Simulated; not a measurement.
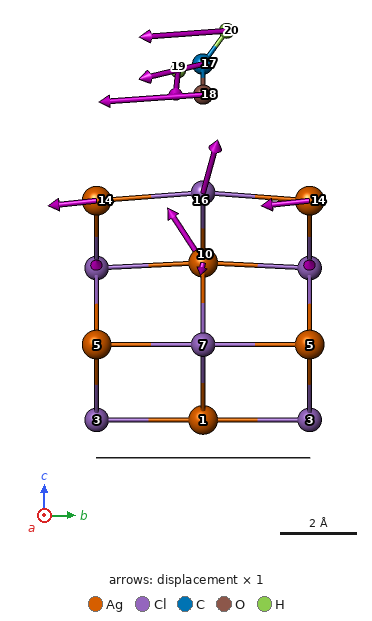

This is a constrained relaxation of a slab of composition Ag₈H₂CCl₈O (cut from the Fm-3m phase). The starting structure is drawn; purple arrows show the displacements, at their true length.

A ball-and-stick model of the cell of the calculation, outlined in the plane, without the vacuum (origin shifted), seen along the a axis.

Case: 1 CH2O a cell, tilted, over a top Cl site. The slab is the (1 1 0) face of AgCl with CH2O on it. 8 atoms are held fixed.

The calculation used DFT PBE, scalar-relativistic, plane waves, PAW. Set-up: plane-wave cutoff 420 eV; k-point mesh 2 × 3 × 1; occupations gaussian; smearing width 0.05 eV; no spin polarisation; dipole correction; atoms relaxed in a fixed cell; force threshold 0.04 eV/Å; at most 100 steps.

What happened in the run?

Answer. The O atom moves most: 2.77 Å within the plane. Largest moves by element: O 2.77 Å, H 2.45 Å, C 1.93 Å, Cl 1.78 Å, Ag 1.74 Å. The lattice vectors keep their values. Some distances before and after: Ag–Cl 2.814 → 4.959 Å, Ag–Cl 2.712 → 4.679 Å, Ag–O 3.960 → 2.446 Å, Ag–Cl 2.930 → 4.232 Å. New bonds form, among them: Ag–O (3.96 → 2.45 Å). Bonds break, among them: Ag–Cl (2.71 → 4.68 Å), Ag–Cl (2.81 → 4.03 Å), Ag–Cl (2.81 → 4.96 Å), Ag–Cl (2.93 → 4.23 Å). Among the angles between lasting bonds that change: Cl–Ag–Cl 92.9° → 169.1°, Cl–Ag–Cl 91.9° → 157.9°, Ag–Cl–Ag 88.1° → 132.0°. After 78 accepted moves (100 points after the start) the energy has fallen by 0.927 eV per cell of the calculation. The largest force component goes from 1.3 to 0.035 eV/Å. The line search rejected the trial steps at points 2, 9, 13, 16, 18, 31, 37, 44 and more of the run. 4 steps only repeated the SCF at the same geometry. The forces were under the threshold at step 42, but the run went on from there.

Limits of the set-up: the periodic images lie only 5.6 Å apart, so the values are limited by the cell's size.

Timing: a run of the PBE relaxation behind this (20 atoms in its input) needed 32 min (wall time) on 4 threads of AMD EPYC 7R13 (Zen 3), with a peak memory of 2.6 GiB. Command: `dft run input.yaml --threads 4 --pin off --max-ram 10240MiB --backend cpu --events-out ev --progress --plain --runs-dir out`. The host was shared, so the time is rough. The program was a development build.
